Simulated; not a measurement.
# What a change does: band-structure calculation on ZnSe

System: ZnSe (2 atoms in the cell).
Method of the first run: DFT, LDA, all-electron LAPW, scalar-relativistic, no spin polarisation.

The structure derives from an entry of the Crystallography Open Database. Text and figures count atoms from 1; the logs count them from 0 in places.

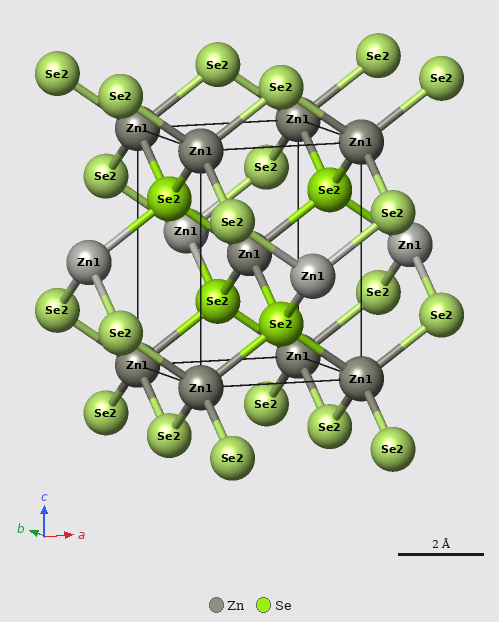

Figure 1. The structure as given in the input (ball-and-stick view of the cell 2 times as large as that of the calculation, set on its symmetry axes, seen slightly off an axis; neighbours outside the cell are drawn fainter; atoms are numbered from 1 in the order of the input). Near neighbours in the crystal (not all of them lie inside the picture): Zn has 4 Se at 2.49 Å; Se has 4 Zn at 2.49 Å.

Input file, the first run:
```yaml
crystal:
  lattice:
    - [0.0, 2.890476, 2.8338]
    - [2.890476, 0.0, 2.8338]
    - [2.890476, 2.890476, 0.0]
  atoms:
    - { symbol: Zn, position: [0.0, 0.0, 0.0] }
    - { symbol: Se, position: [0.75, 0.75, 0.75] }
kpoints:
  mp_grid: { grid: [8, 8, 8] }
  band_path:
    path:
      - [0.0, 0.0, 0.0]
      - [0.0, 0.5, 0.5]
      - [0.25, 0.75, 0.5]
      - [0.0, 0.5, 0.0]
      - [0.0, 0.0, 0.0]
      - [0.5, 0.5, 0.0]
      - [0.38005, 0.61995, 0.0]
      - [-0.38005, 0.38005, 0.0]
      - [0.0, 0.0, 0.0]
    npoints: 5
scf:
  occupations: { method: fermi_dirac, width: 0.03 }
hamiltonian:
  xc: lda
  pseudopotentials: { kind: all_electron, lapw: { basis_error: 0.001 } }
output:
  forces: true
  stress: true
  eigenvalues: true
```

Launched with:
```bash
dft run input.yaml --threads 1 --pin off --max-ram 3072MiB --backend cpu --events-out ev --progress --plain --runs-dir out
```

Hardware: 1 thread of Arm Neoverse V1, 24 GiB of memory available, shared host.

Output, shortened to warnings, some set-up lines, iterations and results (the first run):
```
Basis set: ecut = 300.8223099517206 eV, 537 PW (Γ), exchange–correlation at level 2
Symmetry: 8 space group operations
k-points: 59 of 512 (time reversal used)
Initial density: superposition of atomic densities (chi_scale 0.1, normalization cell, long waves kept (reshape's long-wave potential 0.00 eV rms))
[...]
SCF iter   1: F=—  HF=-114841.889942 eV  |F-HF|=—  |Δ(HF+E_count)|=         —  Δρ=2.88e-2  dr2=6.58e-1  ethr=1.49e-3  ⟨swp⟩=2.0  Hψ=10052  notcnv=0
SCF iter   2: F=—  HF=-114841.669526 eV  |F-HF|=—  |Δ(HF+E_count)|=   2.20e-1  Δρ=9.10e-3  dr2=3.14e-2  ethr=7.12e-5  ⟨swp⟩=2.0  Hψ=8378  notcnv=0
SCF iter   3: F=—  HF=-114841.589445 eV  |F-HF|=—  |Δ(HF+E_count)|=   8.01e-2  Δρ=5.92e-3  dr2=1.34e-2  ethr=7.12e-5  ⟨swp⟩=3.0  Hψ=5210  notcnv=0
SCF iter   4: F=—  HF=-114841.580679 eV  |F-HF|=—  |Δ(HF+E_count)|=   8.77e-3  Δρ=2.56e-3  dr2=2.56e-3  ethr=3.04e-5  ⟨swp⟩=2.0  Hψ=4611  notcnv=0
SCF iter   5: F=—  HF=-114841.579970 eV  |F-HF|=—  |Δ(HF+E_count)|=   7.09e-4  Δρ=4.48e-4  dr2=5.43e-5  ethr=5.83e-6  ⟨swp⟩=2.0  Hψ=4561  notcnv=0
SCF iter   6: F=—  HF=-114841.579944 eV  |F-HF|=—  |Δ(HF+E_count)|=   2.65e-5  Δρ=5.68e-5  dr2=8.50e-7  ethr=1.23e-7  ⟨swp⟩=2.0  Hψ=4561  notcnv=0
SCF iter   7: F=-114841.579944 eV  HF=-114841.579944 eV  |F-HF|=2.28e-8  |Δ(HF+E_count)|=   8.89e-8  Δρ=6.46e-6  dr2=1.13e-8  ethr=1.93e-9  ⟨swp⟩=2.0  Hψ=4561  notcnv=0
SCF 1 converged in 7 iterations: F = -114841.579944 eV  dr2 = 1.13e-8
NSCF: frozen V_eff on 41 k-points
SCF converged after 7 iterations
Free energy (F): -114841.579944 eV
Harris-Foulkes:  -114841.579944 eV  (|F-HF|=2.28e-8)
Internal energy: -114841.579944 eV  (E = F + TS)
E sigma→0 (E₀):  -114841.579944 eV
Fermi energy:    7.611178 eV
--- Per-component energies (eV) ---
  E_band       = -2268.759226
  E_kinetic    = 117256.179211
  E_xc         = -4184.386904
  E_electrostatic = -227913.372251  (all electrons and nuclei)
  E_smearing   = -0.000000  (= −TS)
  E_closure    = 0.000000  (closes the sum)
  E_atoms      = -114834.286494  (free atoms, spherical and without spin; not in F)
  Σ components = -114841.579944   (vs F -114841.579944, Δ=0.00e0)
  Basis errors (estimates in eV, not in F): energy 4.4e-4 per atom: plane waves 3.9e-4 (2.3e-4 summed), levels above the bands 5.6e-144, relativity 2.8e-9, radial functions 4.5e-5, core shells 5.4e-10; eigenvalues (radial functions only) 1.4e-6; not estimated: angular momenta, meshes, grids; target …
--- Forces (eV/Å), atoms counted from 1 ---
  atom   1  Zn     0.00000000    -0.00000000     0.00000000
  atom   2  Se    -0.00000000     0.00000000    -0.00000000
  max |Σ_I F_I| component: 2.08e-17 eV/Å
--- Stress (GPa, compression-positive) ---
       -5.642280       0.000000       0.000000
        0.000000      -5.642280       0.000000
        0.000000       0.000000      -4.870068
  P = ⅓ Tr σ = -5.3849 GPa (-53.849 kbar)
```

For the second run the input was changed thus:
```diff
-    - [0.0, 2.890476, 2.8338]
-    - [2.890476, 0.0, 2.8338]
-    - [2.890476, 2.890476, 0.0]
+    - [0.0, 2.918814, 2.8338]
+    - [2.918814, 0.0, 2.8338]
+    - [2.918814, 2.918814, 0.0]
-      - [0.38005, 0.61995, 0.0]
-      - [-0.38005, 0.38005, 0.0]
+      - [0.3826125, 0.6173875, 0.0]
+      - [-0.3826125, 0.3826125, 0.0]
```

How does the second run compare with the first run?

With the same functional and potentials, the second run lies 17.9 meV per atom higher. The pressure goes from −5.38 to −6.24 GPa. The volume per atom goes from 23.68 to 24.14 Å³. The number of SCF iterations is the same. The plane waves at Γ go from 537 to 535.

Output, shortened to warnings, some set-up lines, iterations and results (the second run):
```
Basis set: ecut = 295.78769715019047 eV, 535 PW (Γ), exchange–correlation at level 2
Symmetry: 8 space group operations
k-points: 59 of 512 (time reversal used)
Initial density: superposition of atomic densities (chi_scale 0.1, normalization cell, long waves kept (reshape's long-wave potential 0.00 eV rms))
[...]
SCF iter   1: F=—  HF=-114841.855141 eV  |F-HF|=—  |Δ(HF+E_count)|=         —  Δρ=2.85e-2  dr2=6.66e-1  ethr=1.51e-3  ⟨swp⟩=2.0  Hψ=10056  notcnv=0
SCF iter   2: F=—  HF=-114841.632417 eV  |F-HF|=—  |Δ(HF+E_count)|=   2.23e-1  Δρ=9.00e-3  dr2=3.14e-2  ethr=7.14e-5  ⟨swp⟩=2.0  Hψ=8395  notcnv=0
SCF iter   3: F=—  HF=-114841.553564 eV  |F-HF|=—  |Δ(HF+E_count)|=   7.89e-2  Δρ=5.81e-3  dr2=1.32e-2  ethr=7.14e-5  ⟨swp⟩=3.0  Hψ=5222  notcnv=0
SCF iter   4: F=—  HF=-114841.544899 eV  |F-HF|=—  |Δ(HF+E_count)|=   8.66e-3  Δρ=2.53e-3  dr2=2.57e-3  ethr=3.01e-5  ⟨swp⟩=2.0  Hψ=4612  notcnv=0
SCF iter   5: F=—  HF=-114841.544193 eV  |F-HF|=—  |Δ(HF+E_count)|=   7.06e-4  Δρ=4.46e-4  dr2=5.56e-5  ethr=5.83e-6  ⟨swp⟩=2.0  Hψ=4586  notcnv=0
SCF iter   6: F=—  HF=-114841.544167 eV  |F-HF|=—  |Δ(HF+E_count)|=   2.57e-5  Δρ=5.67e-5  dr2=8.77e-7  ethr=1.26e-7  ⟨swp⟩=2.0  Hψ=4586  notcnv=0
SCF iter   7: F=-114841.544168 eV  HF=-114841.544168 eV  |F-HF|=1.93e-8  |Δ(HF+E_count)|=   8.95e-8  Δρ=6.80e-6  dr2=1.23e-8  ethr=1.99e-9  ⟨swp⟩=2.0  Hψ=4586  notcnv=0
SCF 1 converged in 7 iterations: F = -114841.544168 eV  dr2 = 1.23e-8
NSCF: frozen V_eff on 41 k-points
SCF converged after 7 iterations
Free energy (F): -114841.544168 eV
Harris-Foulkes:  -114841.544168 eV  (|F-HF|=1.93e-8)
Internal energy: -114841.544168 eV  (E = F + TS)
E sigma→0 (E₀):  -114841.544168 eV
Entropy (-TS):   -0.000000 eV (-0.000 meV/atom)
Fermi energy:    7.305377 eV
--- Per-component energies (eV) ---
  E_band       = -2278.926102
  E_kinetic    = 117255.282922
  E_xc         = -4184.132720
  E_electrostatic = -227912.694369  (all electrons and nuclei)
  E_smearing   = -0.000000  (= −TS)
  E_closure    = 0.000000  (closes the sum)
  E_atoms      = -114834.286494  (free atoms, spherical and without spin; not in F)
  Σ components = -114841.544168   (vs F -114841.544168, Δ=0.00e0)
  Basis errors (estimates in eV, not in F): energy 4.4e-4 per atom: plane waves 3.9e-4 (2.3e-4 summed), levels above the bands 1.0e-143, relativity 2.7e-9, radial functions 4.4e-5, core shells 5.3e-10; eigenvalues (radial functions only) 1.3e-6; not estimated: angular momenta, meshes, grids; target …
--- Forces (eV/Å), atoms counted from 1 ---
  atom   1  Zn     0.00000000     0.00000000    -0.00000000
  atom   2  Se    -0.00000000     0.00000000     0.00000000
  max |Σ_I F_I| component: 1.39e-17 eV/Å
--- Stress (GPa, compression-positive) ---
       -6.618414       0.000000       0.000000
        0.000000      -6.618414       0.000000
        0.000000       0.000000      -5.479771
  P = ⅓ Tr σ = -6.2389 GPa (-62.389 kbar)
```

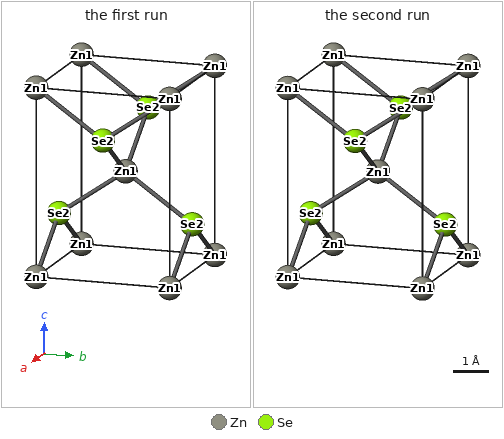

Figure 2. The two input geometries at one scale (ball-and-stick view of the cell 2 times as large as that of the calculation, set on its symmetry axes, seen slightly off an axis). No atom moves by more than 0.005 Å relative to the cell. Cell: a = b 4.088 → 4.128 Å (+1.0 %), c stays at 5.668 Å. Volume +2.0 %. Among the contacts that change: Zn1–Se2 2.487 → 2.503 Å.

The two runs side by side:

| quantity | the first run | the second run |
| --- | --- | --- |
| outcome | converged | converged |
| free energy per atom (eV) | −57420.7900 | −57420.7721 |
| pressure (GPa) | −5.38 | −6.24 |
| volume per atom (Å³) | 23.68 | 24.14 |
| largest force (eV/Å) | 0.000 | 0.000 |
| SCF iterations | 7 | 7 |
| irreducible k-points | 59 | 59 |
| plane waves at Γ | 537 | 535 |
| wall time (shared host) | 36 s | 37 s |

For the first run: The cell is under a tension of 5.4 GPa at this level, so it is not at its volume of zero pressure. For the second run: The cell is under a tension of 6.2 GPa at this level, so it is not at its volume of zero pressure.
